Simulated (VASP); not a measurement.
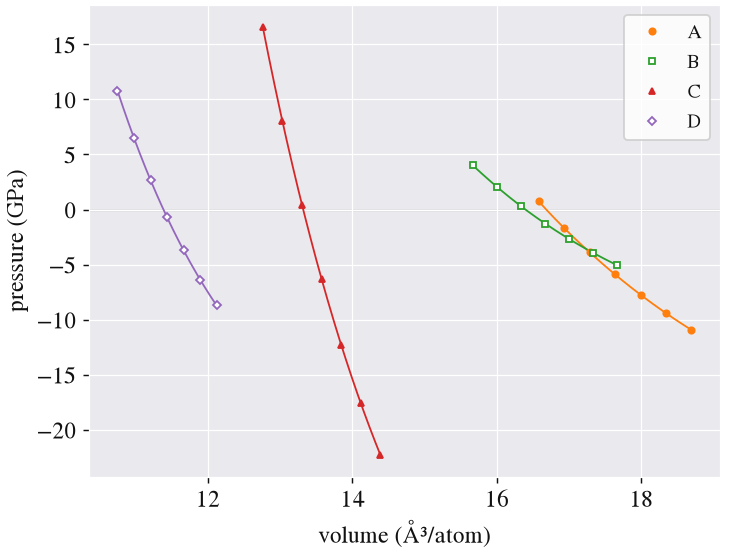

The plot gives the computed pressure against volume, with one curve for each element, for Al, Cu, Ru and Ti (all in space group P6_3/mmc (No. 194)). The labels are replaced by letters.

Method: plane-wave DFT, no spin polarisation; energies at scaled volumes of the given cell, shape and fractions fixed, counted from the fit's minimum, third-order Birch-Murnaghan fit (VASP 6.6.1). Level: PBEsol.

```tsv
setting	value
occupations	Fermi–Dirac
smearing width	0.05 eV
potentials	VASP PAW PBE potentials, recommended
wave cutoff	520 eV
```

> Which letter stands for which compound?

A: Ti; B: Al; C: Ru; D: Cu.

Note: the atomic fractions, and in a volume scan the shape, are frozen while scaling, which makes layered, chain and framework solids too stiff.

Timing: 31 timed runs behind this (inputs of 2 atoms) took 13 s to 4.9 min of wall time each (median 21 s), on one MPI rank of AMD EPYC 7R13 (Zen 3) or Intel Xeon Platinum 8375C (Ice Lake). The hosts were shared, so the times are rough.
